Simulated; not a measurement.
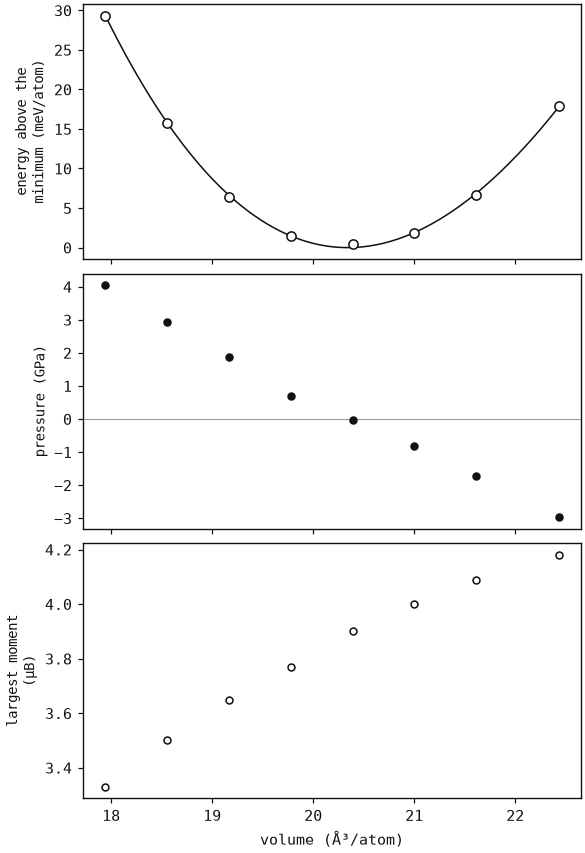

The figure shows the energy above the minimum, pressure and largest moment against volume for MnS, space group F-43m (No. 216).

Starting cell:
```
Mn S
1.0
     0.00000    2.73193    2.73193
     2.73193    0.00000    2.73193
     2.73193    2.73193    0.00000
Mn S
1 1
Direct
  0.00000 0.00000 0.00000
  0.25000 0.25000 0.25000
```

Method: third-order Birch-Murnaghan fit to density functional energies at scaled volumes of the given relaxed cell, shape and atoms relaxed at each volume (as far as symmetry leaves them free); energies count from the fitted minimum; plane waves with PAW datasets, Γ-centred k mesh. Level: PBEsol, collinear spin. The state reached is ferromagnetic.

- wave cutoff: 420 eV
- k mesh: 14×14×14
- occupations: Gaussian
- smearing width: 0.1 eV

> Give the fitted equation-of-state parameters.

A third-order Birch–Murnaghan fit gives V0 = 20.34 Å³/atom, B0 = 29.5 GPa.

> Read off the course of the pressure.

It falls from 4.04 GPa at volume 17.943 Å³/atom to −2.97 GPa at 22.429 Å³/atom, and changes sign near 20.37 Å³/atom.

Limits of the calculation: another magnetic order may lie lower.

Wall times with 2 atoms in the input, where recorded: PBEsol single point (7 runs), 23 to 31 s each; PBEsol cell relaxation, 1.8 min. They ran on one thread of Arm Neoverse V1 or Intel Xeon Platinum 8259CL (Skylake/Cascade Lake). Each time covers all that its run computed. The hosts were shared with other jobs. The program was a development build.
